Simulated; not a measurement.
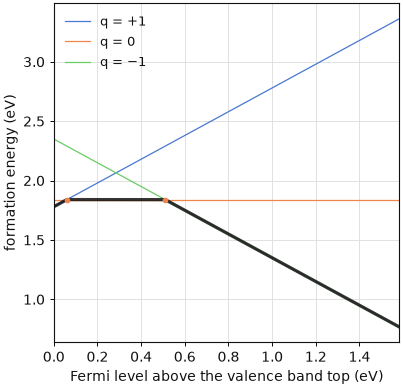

How it was computed, with an electronic-structure code: charge states of a point defect in a periodic supercell, each relaxed, energies over the elements' standard states with the Fermi level at the host's valence band top, point-charge and potential alignment terms added, no band filling term, levels over that top; plane waves with PAW datasets; energies extrapolated to zero smearing. Level: PBE, allowed.

| setting | value |
| --- | --- |
| host atoms in supercell | 32 |
| wave cutoff | 420 eV |
| k mesh | 2×2×2 |
| occupations | Gaussian |
| smearing width | 0.01 eV |
| k shift | (0.5, 0.5, 0.5) (mesh steps) |
| start displacement | 0 Å |
| defect kind | substitution |
| removed element | Ga |
| added element | Fe |
| defect place | (0, 0, 0) (fraction of the host cell vector) |
| host gap | 1.583 eV |
| static dielectric xx yy zz | (12.85, 12.85, 12.85) |

Cell as given: a = 3.893 Å, b = 3.893 Å, c = 3.893 Å, α = 60.00°, β = 60.00°, γ = 60.00°; 2 atoms.

**Figure.** Formation energy of each charge state against the Fermi level for substitution (removed Ga, added Fe) in GaP. The thick line follows the lowest charge state; the axis spans the host's computed gap.

The stable charge changes at 0.06 eV (+1/0) and 0.51 eV (0/−1) above the valence band top. Of the charges run, the lowest is +1 at the valence band top, −1 at mid-gap and −1 at the conduction band bottom, 1.58 eV higher. With the Fermi level at mid-gap the formation energy is 1.6 eV against the elements' standard states.

Caveats: a crossing between the sampled k points may be missed; charged cell in a neutralising background; coarse k mesh; narrow smearing for a metal; potential alignment in doubt; small supercell; starting moments lost; symmetry that the supercell leaves at the site kept.

Wall time of the runs with 32 atoms in the input: PBE single point, 14 s on 4 threads of Arm Neoverse V1; PBE relaxation (3 runs), 2.3 to 4 min each on 4 threads of Intel Xeon Platinum 8259CL (Skylake/Cascade Lake). Launch command of the longest: `dft run input.yaml --threads 4 --pin off --max-ram 10240MiB --backend cpu --events-out ev --progress --plain --runs-dir out`. Each time covers all that its run computed. The machines were shared, so the times are rough. The program was a development build.
